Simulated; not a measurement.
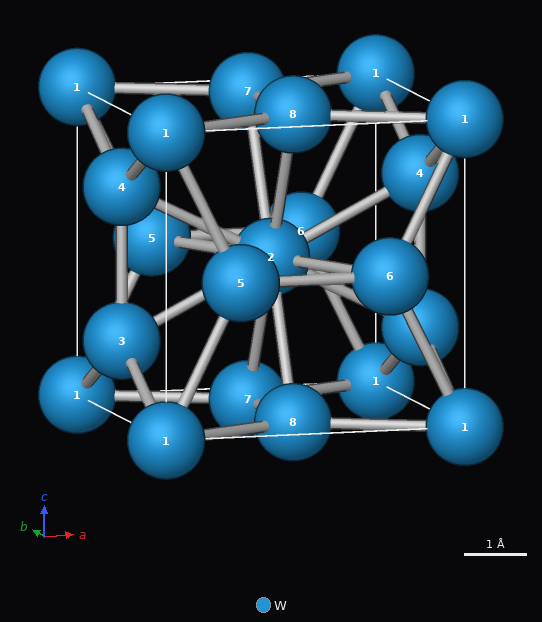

Figure 1. The structure as given in the input (ball-and-stick view of the cell of the calculation, seen slightly off an axis; atoms are numbered from 1 in the order of the input).

# Run report: W, single-point calculation

System: W (Pmm2, 8 atoms in the cell).
Method: DFT PBE, scalar-relativistic, plane waves, PAW, no spin polarisation.

The structure derives from an entry of the Crystallography Open Database. Figures and captions count atoms from 1; the log counts them from 0 in places.

**Input file**
```yaml
crystal:
  lattice:
    - [5.083, 0.0, 0.0]
    - [0.0, 5.083, 0.0]
    - [0.0, 0.0, 5.083]
  atoms:
    - { symbol: W, position: [0.0, 0.0, 0.0] }
    - { symbol: W, position: [0.5, 0.5, 0.5] }
    - { symbol: W, position: [0.0, 0.5, 0.25] }
    - { symbol: W, position: [0.0, 0.5, 0.75] }
    - { symbol: W, position: [0.25, 0.0, 0.5] }
    - { symbol: W, position: [0.75, 0.0, 0.5] }
    - { symbol: W, position: [0.5, 0.7598367106, 0.0] }
    - { symbol: W, position: [0.5, 0.25, 0.0] }
basis:
  ecutwfc: 500
  fft_grid_basis: typed
kpoints:
  mp_grid: { grid: [8, 8, 8] }
hamiltonian:
  xc: pbe
  pseudopotentials: { kind: paw }
scf:
  occupations: { method: gaussian, width: 0.05 }
output:
  forces: true
  stress: true
  eigenvalues: true
  bader: true
  write_density: true
  volumetric_format: npy
```

Machine: 2 threads of Intel Xeon (Granite Rapids), 32 GiB of memory available, shared host.

Run as:
```bash
dft run input.yaml --threads 2 --pin off --max-ram 4096MiB --backend cpu --events-out ev --progress --plain --runs-dir out
```

**Log**
```
Engine: dft, x86_64-unknown-linux-gnu
Pseudopotentials: kind: paw
Pseudopotential: W, paw, valence charge 14, recommended cutoff 420 eV (normal), W.paw
Functional definition: PBE
  parameter kappa = 0.804
  parameter beta = 0.06672455060314922
  exchange = pbe_x(kappa = kappa, mu = beta*pi^2/3)
  correlation = pbe_c(beta = beta)
Crystal: 8 atoms, lattice volume = 131.329 Å³
Basis set: ecut = 500 eV, 3287 PW (Γ), exchange–correlation on 80×80×80 points (8 copies of the dense FFT grid, shifted against one another)
Bands: 68, of which v1, the nominal top of the filled ones, is band 56 counted from 1 (55 counted from 0)
Symmetry: 4 space group operations
Space group: Pmm2 (ITA 25), of the structure as read, at distance tolerance 5.1e-5 Å
k-points: 125 of 512 (time reversal used)
Non-local potential: W, projectors of the file, l = 0: 3, l = 1: 2, l = 2: 2, l = 3: 1
PAW form: soft (Blöchl's): semilocal exchange-correlation on the pseudo side does not see the compensation charge
PAW one-centre angular grid: W, 590 points (default); XC on 64 Gauss nodes
Initial density: superposition of atomic densities (neutral atoms: chi_scale 0, normalization atom), corrected by the library's trained network
Initial wavefunctions: pseudopotential atomic-orbital guess
Functional: x = pbe(κ = 0.804, μ = 0.2195149727645171), c = pbe(β = 0.06672455060314922)
SCF iter   1: F=—  HF=-83077.869486 eV  |F-HF|=—  |Δ(HF+E_count)|=         —  Δρ=4.97e-3  dr2=2.36e-2  ethr=1.77e-3  ⟨swp⟩=4.2  Hψ=31323  notcnv=0  defer=131
preconditioner: auto → Resta (q_TF=auto, 2.657 Å⁻¹)  ε∞=21.3  [insulator: Δε(μ)=0.050 eV  Ē_g=4.988 eV  σ=0.050 eV  W_gap=0.51  n_scr=32 (ndim 8)  ℏωp=22.4 eV  f_vac=0.000  D(μ)=2.01/eV (n_scr^D=6)  ε∞_Penn≈21.3]
SCF iter   2: F=—  HF=-83077.866033 eV  |F-HF|=—  |Δ(HF+E_count)|=   3.45e-3  Δρ=2.81e-3  dr2=6.29e-3  ethr=2.11e-5  ⟨swp⟩=1.0  Hψ=9883  notcnv=0  defer=152
preconditioner: auto → Kerker (q_TF=auto, 2.657 Å⁻¹)  [metal: Δε(μ)=0.040 eV  Ē_g=4.987 eV  σ=0.050 eV  W_gap=0.41  n_scr=32 (ndim 8)  ℏωp=22.4 eV  f_vac=0.000  D(μ)=2.01/eV (n_scr^D=6)]
SCF iter   3: F=—  HF=-83077.865128 eV  |F-HF|=—  |Δ(HF+E_count)|=   9.05e-4  Δρ=3.70e-4  dr2=2.66e-4  ethr=5.62e-6  ⟨swp⟩=2.0  Hψ=9523  notcnv=0  defer=152
SCF iter   4: F=—  HF=-83077.865103 eV  |F-HF|=—  |Δ(HF+E_count)|=   2.57e-5  Δρ=9.19e-5  dr2=4.20e-6  ethr=2.38e-7  ⟨swp⟩=2.0  Hψ=10629  notcnv=0  defer=152
SCF iter   5: F=—  HF=-83077.865094 eV  |F-HF|=—  |Δ(HF+E_count)|=   8.40e-6  Δρ=1.10e-5  dr2=1.00e-7  ethr=3.75e-9  ⟨swp⟩=2.0  Hψ=10748  notcnv=0  defer=152
SCF iter   6: F=-83077.865094 eV  HF=-83077.865094 eV  |F-HF|=2.53e-9  |Δ(HF+E_count)|=  9.75e-10  Δρ=2.63e-6  dr2=7.91e-9  ethr=8.93e-11  ⟨swp⟩=9.6  Hψ=32274  notcnv=0
SCF 1 converged in 6 iterations: F = -83077.865094 eV  dr2 = 7.91e-9
  greatest PAW one-centre occupation: 1.000 electrons in one spin orbital (limit 2), on the W atom at site 1 (counted from 0), in its partial waves of l = 0
SCF converged after 6 iterations
Free energy (F): -83077.865094 eV
Harris-Foulkes:  -83077.865094 eV  (|F-HF|=2.53e-9)
Internal energy: -83077.862598 eV  (E = F + TS)
E sigma→0 (E₀):  -83077.863846 eV
Entropy (-TS):   -0.002496 eV (-0.312 meV/atom)
Fermi energy:    21.542609 eV
--- Per-component energies (eV) ---
  E_band       = -747.774817
  E_kinetic    = 3592.544451
  E_local      = -5046.076214  (includes V_loc(G=0)·N_el)
  E_nonlocal   = 3.272644
  E_hartree    = 1804.189346
  E_xc         = -2133.173071
  E_vxc        = -1907.219344  (∫ρ·V_xc dr)
  E_paw        = -68499.055177  (= ΣΔE_a)
  E_vpaw       = -998.673547  (= ΣTr[D̂ρ^β])
  E_aug_tail   = -0.000339  (compensation charges beyond the density's cutoff)
  E_ewald      = -12799.564238
  E_smearing   = -0.002496  (= −TS)
  E_closure    = 0.000000  (closes the sum)
  Σ components = -83077.865094   (vs F -83077.865094, Δ=0.00e0)
--- Forces (eV/Å), atoms counted from 1 ---
  atom   1  W      0.00000000     0.07960455     0.00000000
  atom   2  W      0.00000000     0.07381162     0.00000000
  atom   3  W      0.00000000     0.02153534    -0.00131666
  atom   4  W      0.00000000     0.02153534     0.00131666
  atom   5  W     -0.00576685     0.02544308     0.00000000
  atom   6  W      0.00576685     0.02544308     0.00000000
  atom   7  W      0.00000000    -1.15949953     0.00000000
  atom   8  W      0.00000000     0.91212749     0.00000000
  max |Σ_I F_I| component: 9.53e-7 eV/Å
--- Stress (GPa, compression-positive) ---
       -0.678681       0.000000       0.000000
        0.000000      -0.546109       0.000000
        0.000000       0.000000      -0.769770
  P = ⅓ Tr σ = -0.6649 GPa (-6.649 kbar)
--- Band table (eV; the first three rows and the last of 125) ---
  k-point 0: bands = ["-52.4635", "-52.4211", "-52.4192", "-52.2884", "-52.2865", "-52.2807", "-52.0713", "-52.0604", "-17.5217", "-17.5144", "-17.3832", "-17.0722", "-17.0713", "-17.0703", "-16.7686", "-16.7568", "-16.7437", "-16.5532", "-16.5510", "-16.5495", "-16.4569", "-16.4557", "-16.4534", "-16.1492", "-16.1433", "-16.1390", "-16.1387", "-16.1338", "-16.1246", "-15.7793", "-15.7784", "-15.7660", "12.3190", "15.7645", "15.8031", "16.7219", "17.2127", "17.2339", "17.2484", "17.8228", "18.1574", "18.1591", "18.1633", "18.7192", "18.7390", "18.7571", "18.8522", "19.3941", "19.4626", "19.4662", "19.4677", "19.5112", "20.0572", "20.0735", "21.0570", "21.0676", "21.0816", "23.1138", "23.1215", "23.1244", "23.1335", "23.1524", "23.1697", "23.2962", "23.3685", "24.4022", "24.4546", "25.3691"]
  k-point 1: bands = ["-52.4605", "-52.4207", "-52.4168", "-52.2922", "-52.2884", "-52.2807", "-52.0710", "-52.0610", "-17.5248", "-17.4866", "-17.3619", "-17.0670", "-17.0667", "-17.0423", "-16.7851", "-16.7753", "-16.7222", "-16.5477", "-16.5379", "-16.5353", "-16.4688", "-16.4658", "-16.4564", "-16.1791", "-16.1525", "-16.1381", "-16.1347", "-16.1274", "-16.1177", "-15.8465", "-15.7806", "-15.7672", "12.4635", "15.6987", "15.9512", "16.4075", "17.2314", "17.2416", "17.6154", "17.8216", "18.0415", "18.0523", "18.1795", "18.4191", "18.7750", "18.8013", "18.8027", "18.9583", "19.5411", "19.5520", "19.7244", "19.9132", "20.0979", "20.1169", "21.0411", "21.0486", "21.2327", "22.3620", "23.0369", "23.0537", "23.1182", "23.2731", "23.3440", "23.4166", "24.1864", "24.2346", "24.3524", "25.4101"]
  k-point 2: bands = ["-52.4528", "-52.4235", "-52.4051", "-52.3084", "-52.2884", "-52.2807", "-52.0703", "-52.0626", "-17.5302", "-17.4736", "-17.2308", "-17.0598", "-17.0555", "-16.9578", "-16.8147", "-16.8098", "-16.6728", "-16.5385", "-16.5248", "-16.5222", "-16.4828", "-16.4751", "-16.4666", "-16.2615", "-16.1896", "-16.1265", "-16.1242", "-16.1128", "-16.1020", "-16.0337", "-15.7836", "-15.7700", "12.8792", "15.5099", "16.0091", "16.2627", "17.1907", "17.2002", "17.6485", "17.8666", "17.8825", "17.9582", "18.2265", "18.2648", "18.6624", "18.8633", "18.8714", "18.8910", "19.8306", "19.8458", "19.9317", "20.0233", "20.2740", "20.3221", "20.9412", "20.9450", "21.6253", "21.6663", "22.7415", "22.7806", "23.0710", "23.4370", "23.7418", "23.7569", "23.9237", "24.0710", "25.1236", "25.1451"]
  k-point 124: bands = ["-52.3722", "-52.3611", "-52.3611", "-52.3592", "-52.3592", "-52.3385", "-52.0720", "-52.0708", "-16.9637", "-16.8863", "-16.8809", "-16.8787", "-16.8714", "-16.8176", "-16.8066", "-16.7876", "-16.5917", "-16.5449", "-16.5410", "-16.5394", "-16.5323", "-16.5243", "-16.5156", "-16.5114", "-16.4980", "-16.4686", "-16.2115", "-16.2054", "-16.1994", "-16.1958", "-16.1886", "-16.1778", "16.4662", "16.4779", "16.4827", "16.5030", "16.5097", "16.5197", "16.9806", "17.0005", "18.1995", "18.3087", "18.3093", "18.4218", "19.0990", "19.1008", "19.1316", "19.1904", "19.2184", "19.2209", "20.1261", "20.1403", "20.1407", "20.1453", "20.1569", "20.1595", "22.7476", "22.7489", "22.8416", "22.8574", "22.9457", "22.9498", "24.4353", "24.4591", "24.4864", "24.4958", "24.5194", "24.5469"]
--- Bader charges: 8 sites ---
  site symbol  charge [e]  shift [e]
     0      W     -0.2011     0.0000
     1      W     -0.2207     0.0000
     2      W      0.0676     0.0000
     3      W      0.0676     0.0000
     4      W      0.0725     0.0000
     5      W      0.0725     0.0000
     6      W      0.0690     0.0000
     7      W      0.0724     0.0000
  estimated error of the sums over rays = 6.3e-4 e
```

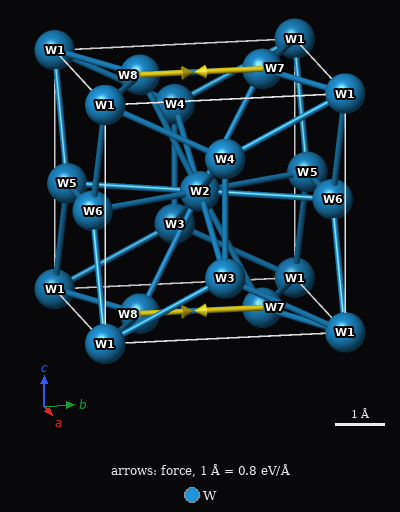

Figure 2. Forces on the atoms as yellow arrows (ball-and-stick view of the cell of the calculation, seen slightly off an axis; atoms are numbered from 1 in the order of the input); the smallest are left out. The largest act on W7 (1.16 eV/Å); W8 (0.91 eV/Å). The geometry is not a stationary point of this energy.

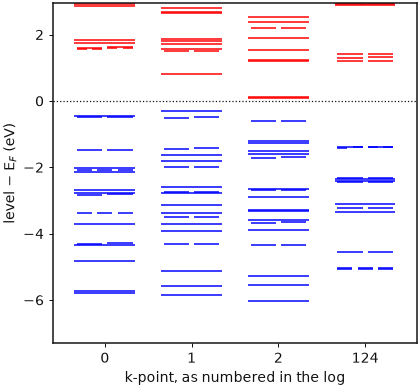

Figure 3. Kohn–Sham levels near the Fermi level (dotted) at the few k-points that the log prints; levels within 0.02 eV of each other stand side by side. The system is metallic on the full mesh.

**Results in brief**

```tsv
quantity	value
outcome	converged
space group (tolerance 0.01 Å)	Pmm2 (25)
electrons treated	112
free energy	−83077.8651 eV
Fermi energy	21.543 eV
gap on the k-point mesh	none (metallic)
pressure	−0.66 GPa
largest force (length of the vector)	1.159 eV/Å
wall time	53 s (CPU time 1.7 min)
peak memory	1.2 GiB
```

**Notes**

Spin–orbit coupling is left out, which matters for W.
